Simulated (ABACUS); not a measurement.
# Geometry relaxation, with input and output: KCl (part 2 of 2)

KCl (Fm-3m, 2 atoms in the cell); Kohn-Sham DFT of a periodic cell, TPSS, SG15 ONCV 1.2 PBE, no spin polarisation (ABACUS 3.10.1); cutoff 1170.09 eV, 4×4×4 k-mesh, fermi-dirac of 0.05 eV. The structure derives from an entry of the Crystallography Open Database.

Geometry of the input (Å; fractional positions):
```
-3.1465  0.0000  3.1465
0.0000  3.1465  3.1465
-3.1465  3.1465  0.0000
K  0.0000  0.0000  0.0000
Cl 0.5000  0.5000  0.5000
```

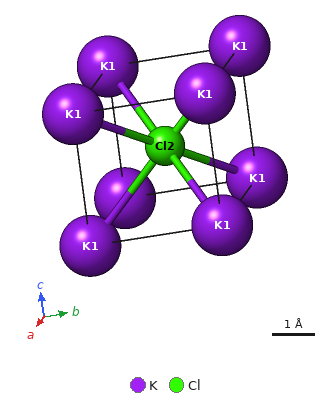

**Figure 1.** The geometry at step 1 of the log (ball-and-stick view of the cell of the calculation, seen slightly off an axis; atoms are numbered from 1 in the order of the input).

## Log, continued
```
----------------------------------------------------------
 E_KohnSham     -87.3164751522       -1188.0015913460
 E_Harris       -87.2248011216       -1186.7543021710
 E_Fermi        0.1489610255         2.0267187273
----------------------------------------------------------

 PW ALGORITHM --------------- ION=   1  ELEC=   4--------------------------------

 Density error is 7.66156358302e-05
                          Error Threshold = 1.14274463228e-05
----------------------------------------------------------
     Energy           Rydberg                 eV
----------------------------------------------------------
 E_KohnSham     -87.3168257365       -1188.0063612895
 E_Harris       -87.3345367130       -1188.2473314876
 E_Fermi        0.1560498951         2.1231677461
----------------------------------------------------------

 PW ALGORITHM --------------- ION=   1  ELEC=   5--------------------------------

 Density error is 4.70555239994e-06
                          Error Threshold = 4.78847723939e-07
----------------------------------------------------------
     Energy           Rydberg                 eV
----------------------------------------------------------
 E_KohnSham     -87.3168795587       -1188.0070935784
 E_Harris       -87.3169927825       -1188.0086340667
 E_Fermi        0.1565950391         2.1305848104
----------------------------------------------------------

 PW ALGORITHM --------------- ION=   1  ELEC=   6--------------------------------

 Density error is 3.20215942556e-07
                          Error Threshold = 2.94097024996e-08
----------------------------------------------------------
     Energy           Rydberg                 eV
----------------------------------------------------------
 E_KohnSham     -87.3168914186       -1188.0072549408
 E_Harris       -87.3148833156       -1187.9799332969
 E_Fermi        0.1571567149         2.1382268022
----------------------------------------------------------

 PW ALGORITHM --------------- ION=   1  ELEC=   7--------------------------------

 Density error is 4.2646349286e-08
                          Error Threshold = 2.00134964097e-09
----------------------------------------------------------
     Energy           Rydberg                 eV
----------------------------------------------------------
 E_KohnSham     -87.3168925388       -1188.0072701813
 E_Harris       -87.3166370758       -1188.0037944288
 E_Fermi        0.1572689110         2.1397533082
----------------------------------------------------------

 PW ALGORITHM --------------- ION=   1  ELEC=   8--------------------------------

 Density error is 1.33636313138e-09
                          Error Threshold = 2.66539683038e-10
----------------------------------------------------------
     Energy           Rydberg                 eV
----------------------------------------------------------
 E_KohnSham     -87.3168928588       -1188.0072745346
 E_KS(sigma->0) -87.3168928588       -1188.0072745346
 E_Harris       -87.3170018713       -1188.0087577270
 E_band         -9.8962963013        -134.6460187941
 E_one_elec     -31.3868589990       -427.0401247086
 E_Hartree      20.3416987625        276.7630101696
 E_xc           -14.6048525780       -198.7092135106
 E_Ewald        -61.6668800443       -839.0209464850
 E_entropy(-TS) -0.0000000000        -0.0000000000
 E_descf        0.0000000000         0.0000000000
 E_exx          0.0000000000         0.0000000000
 E_Fermi        0.1572813768         2.1399229134
----------------------------------------------------------

 charge density convergence is achieved
 final etot is -1188.0072745 eV
 EFERMI = 2.1399229134 eV

 STATE ENERGY(eV) AND OCCUPATIONS    NSPIN == 1
[... levels at 2 further k points ...]

------------------------------------------------------------------------------------------
 TOTAL-FORCE (eV/Angstrom)
------------------------------------------------------------------------------------------
                        K1         0.0000000000         0.0000000000         0.0000000000
                       Cl1         0.0000000000         0.0000000000         0.0000000000
------------------------------------------------------------------------------------------

----------------------------------------------------------------
 TOTAL-STRESS (KBAR)
----------------------------------------------------------------
         9.7213409607         0.0000000000         0.0000000000
         0.0000000000         9.7213409607         0.0000000000
         0.0000000000         0.0000000000         9.7213409607
----------------------------------------------------------------
 TOTAL-PRESSURE: 9.721341 KBAR

 Largest gradient in force is 0.000000 eV/A.
 Threshold is 0.010000 eV/A.

 Largest gradient in stress is 9.721341 kbar.
 Threshold is 1.000000 kbar.

 Relaxation is not converged yet!
DIRECT COORDINATES
    atom                   x                   y                   z     mag                  vx                  vy                  vz
taud_K1            0.0000000000        0.0000000000        0.0000000000  0.0000        0.0000000000        0.0000000000        0.0000000000
taud_Cl1            0.5000000000        0.5000000000        0.5000000000  0.0000        0.0000000000        0.0000000000        0.0000000000

                          Volume (Bohr^3) = 432.466536
                             Volume (A^3) = 64.084852

 Lattice vectors: (Cartesian coordinate: in unit of a_0)
            -0.504725           +0.000000           +0.504725
            +0.000000           +0.504725           +0.504725
            -0.504725           +0.504725           +0.000000
 Reciprocal vectors: (Cartesian coordinate: in unit of 2 pi/a_0)
            -0.990638           -0.990638           +0.990638
            +0.990638           +0.990638           +0.990638
            -0.990638           +0.990638           -0.990638

 -------------------------------------------
 STEP OF RELAXATION : 2
 -------------------------------------------

[... set-up of the moved cell ...]

 PW ALGORITHM --------------- ION=   2  ELEC=   1--------------------------------
 Notice: Threshold on eigenvalues was too large.
 hsover_error=0.160000 > DRHO=0.000066
 Origin diag ethr = 0.010000
 New diag ethr = 0.000000

 Density error is 0.000129176572
                          Error Threshold = 0.000000410710
----------------------------------------------------------
     Energy           Rydberg                 eV
----------------------------------------------------------
 E_KohnSham     -87.3173320398       -1188.0132498989
 E_Harris       -87.3120386547       -1187.9412297000
 E_Fermi        0.1395780254         1.8990564605
----------------------------------------------------------

[... 3 further cycles ...]
 PW ALGORITHM --------------- ION=   2  ELEC=   5--------------------------------

 Density error is 0.000000001300
                          Error Threshold = 0.000000000766
----------------------------------------------------------
     Energy           Rydberg                 eV
----------------------------------------------------------
 E_KohnSham     -87.3174747771       -1188.0151919392
 E_KS(sigma->0) -87.3174747771       -1188.0151919392
 E_Harris       -87.3176960838       -1188.0182029713
 E_band         -10.1372644831       -137.9245591029
 E_one_elec     -32.3064456967       -439.5517436033
 E_Hartree      20.6743774043        281.2893353010
 E_xc           -14.5958552385       -198.5867984261
 E_Ewald        -61.0895512462       -831.1659852108
 E_entropy(-TS) -0.0000000000        -0.0000000000
 E_descf        0.0000000000         0.0000000000
 E_exx          0.0000000000         0.0000000000
 E_Fermi        0.1375002097         1.8707863284
----------------------------------------------------------

 charge density convergence is achieved
 final etot is -1188.01519193918 eV
 EFERMI = 1.87078632839 eV

 STATE ENERGY(eV) AND OCCUPATIONS    NSPIN == 1
[... levels at 2 further k points ...]

------------------------------------------------------------------------------------------
 TOTAL-FORCE (eV/Angstrom)
------------------------------------------------------------------------------------------
                        K1         0.0000000000         0.0000000000         0.0000000000
                       Cl1         0.0000000000         0.0000000000         0.0000000000
------------------------------------------------------------------------------------------

----------------------------------------------------------------
 TOTAL-STRESS (KBAR)
----------------------------------------------------------------
         4.6136648857        -0.0000000000         0.0000000000
         0.0000000000         4.6136648857        -0.0000000000
         0.0000000000         0.0000000000         4.6136648857
----------------------------------------------------------------
 TOTAL-PRESSURE: 4.613665 KBAR

 Largest gradient in force is 0.000000 eV/A.
 Threshold is 0.010000 eV/A.

 Largest gradient in stress is 4.613665 kbar.
 Threshold is 1.000000 kbar.

 Relaxation is not converged yet!
DIRECT COORDINATES
    atom                   x                   y                   z     mag                  vx                  vy                  vz
taud_K1            0.0000000000        0.0000000000        0.0000000000  0.0000        0.0000000000        0.0000000000        0.0000000000
taud_Cl1            0.5000000000        0.5000000000        0.5000000000  0.0000        0.0000000000        0.0000000000        0.0000000000

                          Volume (Bohr^3) = 445.945550
                             Volume (A^3) = 66.082234

 Lattice vectors: (Cartesian coordinate: in unit of a_0)
            -0.509915           +0.000000           +0.509915
            +0.000000           +0.509915           +0.509915
            -0.509915           +0.509915           -0.000000
 Reciprocal vectors: (Cartesian coordinate: in unit of 2 pi/a_0)
            -0.980555           -0.980555           +0.980555
            +0.980555           +0.980555           +0.980555
            -0.980555           +0.980555           -0.980555

 -------------------------------------------
 STEP OF RELAXATION : 3
 -------------------------------------------

[... set-up of the moved cell ...]

 PW ALGORITHM --------------- ION=   3  ELEC=   1--------------------------------
 Notice: Threshold on eigenvalues was too large.
 hsover_error=0.160000 > DRHO=0.000015
 Origin diag ethr = 0.010000
 New diag ethr = 0.000000

 Density error is 0.000027537487
                          Error Threshold = 0.000000094603
----------------------------------------------------------
     Energy           Rydberg                 eV
----------------------------------------------------------
 E_KohnSham     -87.3175682880       -1188.0164642205
 E_Harris       -87.3082434218       -1187.8895929075
 E_Fermi        0.1172251345         1.5949297775
----------------------------------------------------------

[... 4 further cycles ...]
 PW ALGORITHM --------------- ION=   3  ELEC=   6--------------------------------

 Density error is 0.000000006333
                          Error Threshold = 0.000000001214
----------------------------------------------------------
     Energy           Rydberg                 eV
----------------------------------------------------------
 E_KohnSham     -87.3176680751       -1188.0178218940
 E_KS(sigma->0) -87.3176680751       -1188.0178218940
 E_Harris       -87.3182695591       -1188.0260055043
 E_band         -10.3921040036       -141.3918286572
 E_one_elec     -33.3001792434       -453.0721821321
 E_Hartree      21.0368104460        286.2204898118
 E_xc           -14.5865469290       -198.4601523784
 E_Ewald        -60.4677523487       -822.7059771953
 E_entropy(-TS) -0.0000000000        -0.0000000000
 E_descf        0.0000000000         0.0000000000
 E_exx          0.0000000000         0.0000000000
 E_Fermi        0.1164432923         1.5842922690
----------------------------------------------------------

 charge density convergence is achieved
 final etot is -1188.01782189398 eV
 EFERMI = 1.58429226902 eV

 STATE ENERGY(eV) AND OCCUPATIONS    NSPIN == 1
 1/2 kpoint (Cartesian) = 0.00000 0.00000 0.00000 (5769 pws)
       1     -27.363104       0.031250
       2     -11.859223       0.031250
       3     -10.494328       0.031250
       4     -10.494328       0.031250
       5     -10.494328       0.031250
       6       0.385708       0.031250
       7       0.385708       0.031250
       8       0.385708       0.031250
       9       5.877517       0.000000
      10       9.189990       0.000000
      11       9.189990       0.000000
      12       9.189990       0.000000

 2/2 kpoint (Cartesian) = -0.24514 0.24514 0.24514 (5663 pws)
       1     -27.359431       0.250000
       2     -11.939491       0.250000
       3     -10.497770       0.250000
       4     -10.497770       0.250000
       5     -10.390426       0.250000
       6      -0.116285       0.250000
       7       0.244552       0.250000
       8       0.244552       0.250000
       9       7.066587       0.000000
      10       8.947323       0.000000
      11       9.896982       0.000000
      12       9.896982       0.000000

------------------------------------------------------------------------------------------
 TOTAL-FORCE (eV/Angstrom)
------------------------------------------------------------------------------------------
                        K1         0.0000000000         0.0000000000         0.0000000000
                       Cl1         0.0000000000         0.0000000000         0.0000000000
------------------------------------------------------------------------------------------

----------------------------------------------------------------
 TOTAL-STRESS (KBAR)
----------------------------------------------------------------
        -0.2965307646         0.0000000000         0.0000000000
        -0.0000000000        -0.2965307646        -0.0000000000
        -0.0000000000        -0.0000000000        -0.2965307646
----------------------------------------------------------------
 TOTAL-PRESSURE: -0.296531 KBAR

 Largest gradient in force is 0.000000 eV/A.
 Threshold is 0.010000 eV/A.

 Largest gradient in stress is 0.296531 kbar.
 Threshold is 1.000000 kbar.

 Relaxation is converged!

 --------------------------------------------
 !FINAL_ETOT_IS -1188.0178218939797716 eV
 --------------------------------------------
```

## Trajectory as extended XYZ (Å, eV, eV/Å), 3 frames, from step=0 to step=2
```
2
Lattice="-3.1465 0.0000 3.1465 0.0000 3.1465 3.1465 -3.1465 3.1465 0.0000" Properties=species:S:1:pos:R:3:forces:R:3 step=0 energy=-1188.00727 pressure_GPa=0.97
K     0.0000    0.0000    0.0000    0.0000   0.0000   0.0000
Cl   -3.1465    3.1465    3.1465    0.0000   0.0000   0.0000
2
Lattice="-3.1762 0.0000 3.1762 0.0000 3.1762 3.1762 -3.1762 3.1762 0.0000" Properties=species:S:1:pos:R:3:forces:R:3 step=1 energy=-1188.01519 pressure_GPa=0.46
K     0.0000    0.0000    0.0000    0.0000   0.0000   0.0000
Cl   -3.1762    3.1762    3.1762    0.0000   0.0000   0.0000
2
Lattice="-3.2089 0.0000 3.2089 0.0000 3.2089 3.2089 -3.2089 3.2089 -0.0000" Properties=species:S:1:pos:R:3:forces:R:3 step=2 energy=-1188.01782 pressure_GPa=-0.03
K     0.0000    0.0000    0.0000    0.0000   0.0000   0.0000
Cl   -3.2089    3.2089    3.2089    0.0000   0.0000   0.0000
```

## Results in brief

```csv
quantity,value
outcome,converged
space group (tolerance 0.01 Å),Fm-3m (225)
electrons treated,16
free energy,−1188.0178 eV
Fermi energy,1.584 eV
gap on the k-point mesh,5.49 eV
pressure,−0.03 GPa
final volume,66.08 Å³
largest force (length of the vector) at the end,under 0.001 eV/Å
final cell,"a = 4.538 Å, b = 4.538 Å, c = 4.538 Å, α = 60.00°, β = 60.00°, γ = 60.00°"
hardware,"4 threads of Intel Xeon (Granite Rapids), 16 GiB of memory available, shared host"
```
